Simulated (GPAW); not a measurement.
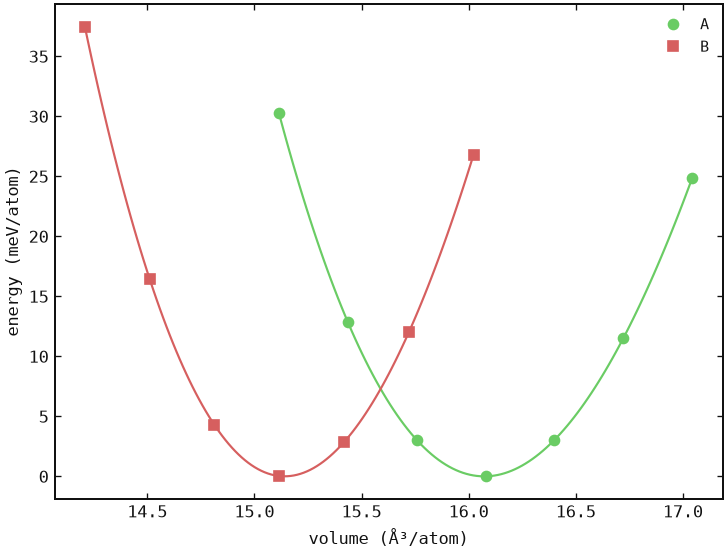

The figure compares two calculations of the energy against volume, each curve from its own zero. The first is for TiPd, space group Pm-3m (No. 221).

The cell holds 2 atoms.

Method: PAW DFT in plane waves, on a grid or in atomic orbitals, no spin polarisation; energies at scaled volumes of the given cell, shape and fractions fixed, counted from the fit's minimum, third-order Birch-Murnaghan fit (GPAW 26.7.0). Level: PBE.

- k mesh: 8×8×8
- occupations: Fermi–Dirac
- smearing width: 0.05 eV
- potentials: GPAW PAW data sets (gpaw data 1.2.1)
- wave cutoff: 600 eV
- program settings: basis pw

In the second, Pd is replaced by Rh on all its sites, which gives TiRh in the same structure.

Question: Which of A and B is the second calculation, and what did the change do?

Answer: B. The equilibrium volume falls from 16.07 to 15.14 Å³/atom (−5.8 %) and the bulk modulus rises from 152 to 186 GPa (+22 %).

V0 and the bulk modulus come from third-order Birch–Murnaghan fits.

Of two timed runs behind this (PBE equation of state; inputs of 2 atoms), the shorter took 2.5 min of wall time and the longer 2.6 min, on one thread of Arm Neoverse V1. The hosts were shared, so the times are rough.
